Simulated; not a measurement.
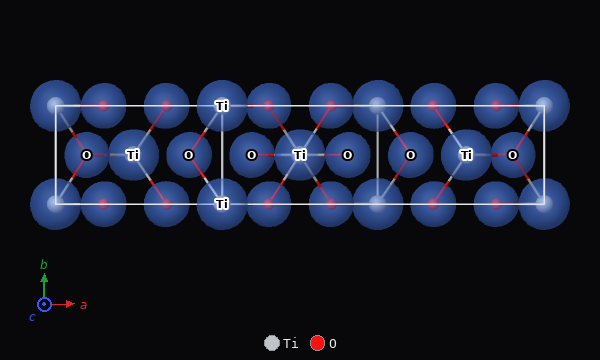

Figure. TiO2. Isosurface of the valence electron density at 1.5 e/Å³ (blue), seen along the c axis. Sticks mark near contacts.

Space group C2/m (the run itself found P1); a cell that goes back to a database of computed crystals (as listed there, or changed since), not necessarily the ambient phase; computed pressure about 13 GPa in this cell.

Method: Kohn-Sham DFT of a periodic cell, PBE, built-in PAW.

In a PAW calculation such maps are meaningful between the atoms, not at the nuclei.

Which contacts does the surface bridge?

Answer. At this value the density breaks into separate islands; it holds about 65 % of the electrons treated as valence (semicore included). It bridges none of the near contacts. It is pinched off along the shortest Ti–O (1.92 Å), Ti–Ti (2.85 Å) and Ti–O (1.97 Å) contacts. On the grid the lowest density along these lines, outside the cores, is 0.77 e/Å³ (Ti–O, 1.92 Å), 0.25 e/Å³ (Ti–Ti, 2.85 Å) and 0.68 e/Å³ (Ti–O, 1.97 Å).

Does the calculation give a band gap?

Answer. It is gapped, with a Kohn–Sham gap of 2.4 eV at the computed k-points, an upper bound to the gap of this method.

Run time: a run of the PBE relaxation behind this (9 atoms in its input) took 38 s of wall time on 4 threads of Arm Neoverse V1, with a peak memory of 0.5 GiB. Command: `dft run input.yaml --threads 4 --pin off --max-ram 11264MiB --backend cpu --events-out ev --progress --plain --runs-dir out`. The host was shared with other jobs. The program was a development build.
